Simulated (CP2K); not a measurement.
# A series of single points on ZrN

System: ZrN (Fm-3m, 2 atoms in the cell).
Method: Kohn-Sham DFT of a periodic cell, PBEsol, GTH-PBE with UZH-TZVP basis, no spin polarisation (CP2K 2026.2).

The 6 runs differ only in the geometry, by an even scaling of the cell at fixed fractional positions. The structure derives from an entry of the Crystallography Open Database.

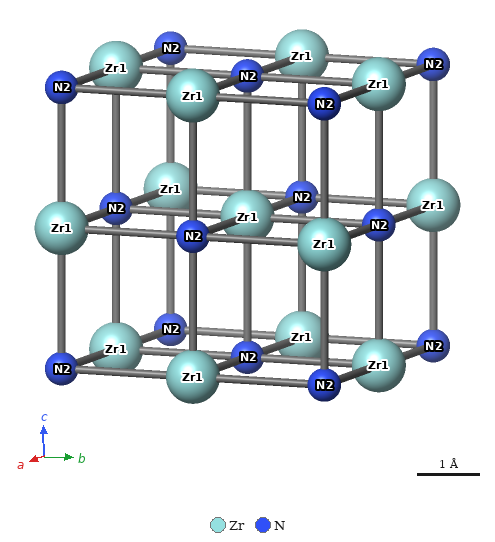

Figure 1. The structure of run 4 (ball-and-stick view of the cell 4 times as large as that of the calculation, set on its symmetry axes, seen slightly off an axis; atoms are numbered from 1 in the order of the input).

## Input of run 4
```
&GLOBAL
  PROJECT zrn_eos
  RUN_TYPE ENERGY_FORCE
  PRINT_LEVEL LOW
&END GLOBAL
&FORCE_EVAL
  METHOD QS
  STRESS_TENSOR ANALYTICAL
  &DFT
    BASIS_SET_FILE_NAME BASIS_MOLOPT_UZH
    POTENTIAL_FILE_NAME POTENTIAL_UZH
    WFN_RESTART_FILE_NAME previous-RESTART.kp
    &MGRID
      CUTOFF 450
      REL_CUTOFF 60
      NGRIDS 5
    &END MGRID
    &QS
      METHOD GPW
      EPS_DEFAULT 1.0E-10
    &END QS
    &KPOINTS
      SCHEME MONKHORST-PACK 10 10 10
      GAMMA_CENTERED T
      SYMMETRY T
      SYMMETRY_BACKEND SPGLIB
    &END KPOINTS
    &SCF
      SCF_GUESS RESTART
      EPS_SCF 1.0E-6
      MAX_SCF 100
      ADDED_MOS 13
      CHOLESKY OFF
      EPS_EIGVAL 1.0E-7
      &DIAGONALIZATION ON
        ALGORITHM STANDARD
      &END DIAGONALIZATION
      &MIXING ON
        METHOD BROYDEN_MIXING
        ALPHA 0.4
        BETA 1.5
        NBUFFER 8
      &END MIXING
      &SMEAR ON
        METHOD FERMI_DIRAC
        ELECTRONIC_TEMPERATURE [K] 300.557
      &END SMEAR
    &END SCF
    &XC
      &XC_FUNCTIONAL
        &GGA_X_PBE_SOL
        &END GGA_X_PBE_SOL
        &GGA_C_PBE_SOL
        &END GGA_C_PBE_SOL
      &END XC_FUNCTIONAL
    &END XC
    &PRINT
      &KPOINTS ON
      &END KPOINTS
      &MULLIKEN ON
      &END MULLIKEN
      &MO ON
        ENERGIES T
        OCCUPATION_NUMBERS T
        &EACH
          QS_SCF 0
        &END EACH
        ADD_LAST NUMERIC
      &END MO
    &END PRINT
  &END DFT
  &SUBSYS
    &CELL
      A 3.2742328226 0.0000000000 0.0000000000
      B 1.6371164112 2.8355688022 0.0000000000
      C 1.6371164112 0.9451896008 2.6733999048
      PERIODIC XYZ
    &END CELL
    &COORD
      SCALED
      Zr  0.5000000000 0.5000000000 0.5000000000
      N   0.0000000000 0.0000000000 0.0000000000
    &END COORD
    &KIND Zr
      BASIS_SET TZVP-MOLOPT-PBE-GTH-q12
      POTENTIAL GTH-PBE-q12
    &END KIND
    &KIND N
      BASIS_SET TZVP-MOLOPT-PBE-GTH-q5
      POTENTIAL GTH-PBE-q5
    &END KIND
    &PRINT
      &ATOMIC_COORDINATES ON
      &END ATOMIC_COORDINATES
      &CELL ON
      &END CELL
      &SYMMETRY ON
      &END SYMMETRY
    &END PRINT
  &END SUBSYS
  &PRINT
    &FORCES ON
    &END FORCES
    &STRESS_TENSOR ON
    &END STRESS_TENSOR
  &END PRINT
&END FORCE_EVAL
```

Command:
```bash
OMP_NUM_THREADS=2 cp2k.psmp -i zrn_eos.inp -o zrn_eos.out
```

Run 5 differs from it as follows:
```diff
-      A 3.2742328226 0.0000000000 0.0000000000
-      B 1.6371164112 2.8355688022 0.0000000000
-      C 1.6371164112 0.9451896008 2.6733999048
+      A 3.2954946704 0.0000000000 0.0000000000
+      B 1.6477473352 2.8539821026 0.0000000000
+      C 1.6477473352 0.9513273676 2.6907601309
```

## Results, with one run withheld

| run | volume per atom (Å³) | free energy per atom, from the lowest run given (meV) | pressure (GPa) |
| --- | --- | --- | --- |
| 1 | 11.437 | 19.71 | 12.84 |
| 2 | 11.680 | 5.21 | 6.38 |
| 3 | 11.924 | 0.00 | 0.58 |
| 4 | 12.410 | 13.77 | −9.29 |
| 5 | 12.654 | ? | ? |
| 6 | 12.897 | 54.50 | −17.24 |

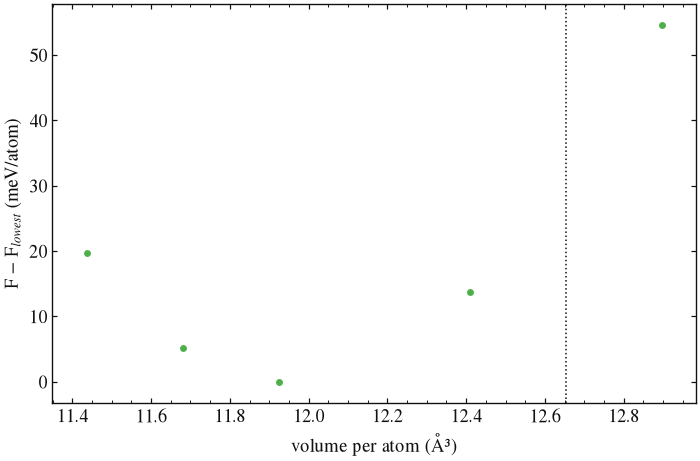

Figure 2. Free energy per atom of the runs given; the dotted line marks run 5.

Estimate the energy of run 5 from the others.

A cubic polynomial in V^(−2/3) (the Birch–Murnaghan form), fitted to the 5 runs given, misses them by under 0.01 meV per atom. With x = V^(−2/3) − 0.19025 Å⁻², it reads F = 0.66244 − 1313.1 x + 6.0907e+05 x² + 5.9979e+05 x³ (meV per atom). At run 5 it gives 31.16 meV per atom, and the run itself gives 31.12. The slope of the fit gives a pressure −dF/dV of −13.48 GPa there, and the run prints −13.48 GPa. The fit has its minimum at 11.949 Å³ per atom, where V d²F/dV² gives 267 GPa: the bulk modulus at this level, since symmetry fixes the shape and the positions.

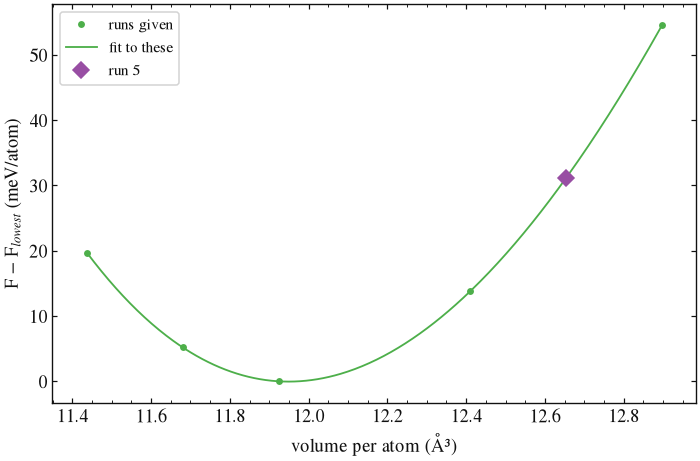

Figure 3. The fit and the withheld run.

## Some lines of the output (run 5)
```
[...]
 CELL| Volume [angstrom^3]:                                            25.307360
 CELL_REF| Volume [angstrom^3]:                                        25.307360
                        Smear method:                                FERMI_DIRAC
  Step     Update method      Time    Convergence         Total energy    Change
  Fermi energy:                                                 0.51097181309330
  Total energy:                                               -56.63652071875109
  Total energy (extrapolated to T->0):                        -56.63647929001311
 MO| E(Fermi):            0.510972 a.u.         13.904250 eV
 MO| Band gap:            0.201920 a.u.          5.494518 eV
 MO| Band gap:            0.230310 a.u.          6.267047 eV
 MO| Band gap:            0.223850 a.u.          6.091276 eV
 MO| Band gap:            0.183603 a.u.          4.996090 eV
 MO| Band gap:            0.163772 a.u.          4.456472 eV
 MO| Band gap:            0.195490 a.u.          5.319560 eV
```

Notes: The cell holds an odd number of electrons but the run has no spin polarisation.

Run times: 6 timed runs behind this (PBEsol single point; inputs of 2 atoms) took 2.4 to 3 min of wall time each (median 2.6 min), on 2 threads of Arm Neoverse V1. The hosts were shared, so the times are rough.
